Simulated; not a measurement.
Given this structure:

```cif
data_structure
_symmetry_space_group_name_H-M 'P 1'
_symmetry_Int_Tables_number 1
_cell_length_a 2.3830
_cell_length_b 2.3830
_cell_length_c 2.3830
_cell_angle_alpha 90.000
_cell_angle_beta 90.000
_cell_angle_gamma 90.000
_cell_volume 13.53
loop_
_atom_site_label
_atom_site_type_symbol
_atom_site_fract_x
_atom_site_fract_y
_atom_site_fract_z
_atom_site_occupancy
P1 P 0.00000 0.00000 0.00000 1
```

> Summarise the structure in words.

The element is phosphorus. The atoms follow space group Pm-3m (No. 221); the Bravais lattice is primitive cubic. The structure type is simple cubic (α-Po type). The cell holds one atom. Around each P lie six P in an octahedral arrangement at 2.38 Å. The bonds build a three-dimensional framework.

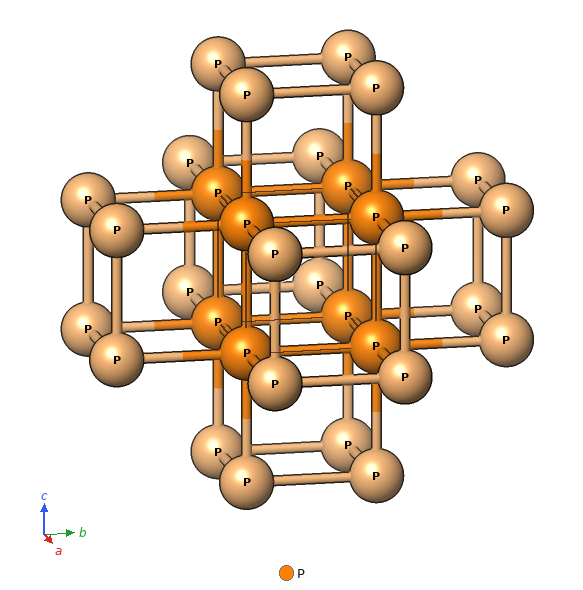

View slightly off an axis, drawn as a ball-and-stick model. The parallelepiped is the conventional unit cell. Atoms just outside the outline that bond to atoms inside are added, in fainter colours.

Provenance: a structure as deposited in the Crystallography Open Database. The cell was then strained or its atoms displaced on purpose. It was relaxed at fixed volume with DFT PBE+D3(BJ), scalar-relativistic, plane waves, PAW.

At this level of theory the cell isn't at rest (compressed, at 4 GPa), so its distances can differ from those at equilibrium, the more so the softer the solid.

Time and hardware: the PBE+D3(BJ) fixed-volume relaxation behind this took 12 s of wall time on one thread of Intel Xeon at 2.7 GHz, with a peak memory of 0.38 GiB. The command was `dft run input.yaml --threads 1 --pin off --max-ram 2560MiB --backend cpu --events-out ev --progress --plain --runs-dir out`. The host was shared with other jobs. The program was a development build.
